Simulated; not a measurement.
The compound is CaMg2Bi2 (space group P-3m1, No. 164), taken as a calculation's input that goes back to an entry of the Crystallography Open Database (an earlier step may have relaxed or displaced it).

```
Ca Mg Bi
1.0
     4.73000    0.00000    0.00000
    -2.36500    4.09630    0.00000
     0.00000    0.00000    7.68000
Ca Mg Bi
1 2 2
Direct
  0.00000 0.00000 0.00000
  0.33333 0.66667 0.62990
  0.66667 0.33333 0.37010
  0.33333 0.66667 0.24220
  0.66667 0.33333 0.75780
```

Describe the stacking along c, with columns A (0, 0), B (1/3, 2/3), C (2/3, 1/3) of the hexagonal mesh.

Ca(A) – Bi(B) – Mg(C) – Mg(B) – Bi(C) (five layers in 7.68 Å).

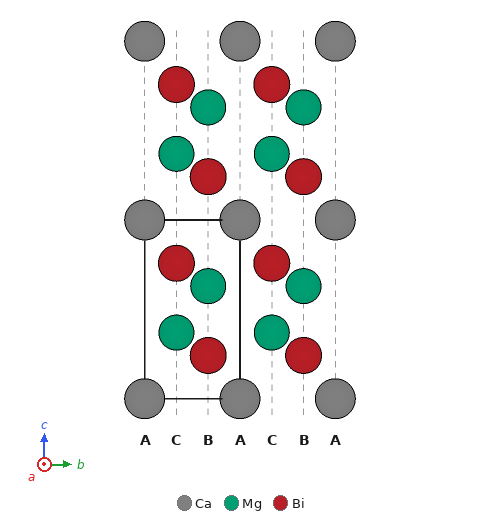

The picture looks along a close-packed row of the hexagonal mesh; c points upwards. The dashed lines mark the three columns A (0, 0), B (1/3, 2/3) and C (2/3, 1/3). The sequence starts with the first layer at or above the cell's origin.

Timing: a run of the PBE single point behind this (5 atoms in its input) took 20 s of wall time on one thread of Arm Neoverse V2. The host was shared with other jobs. The program was a development build.
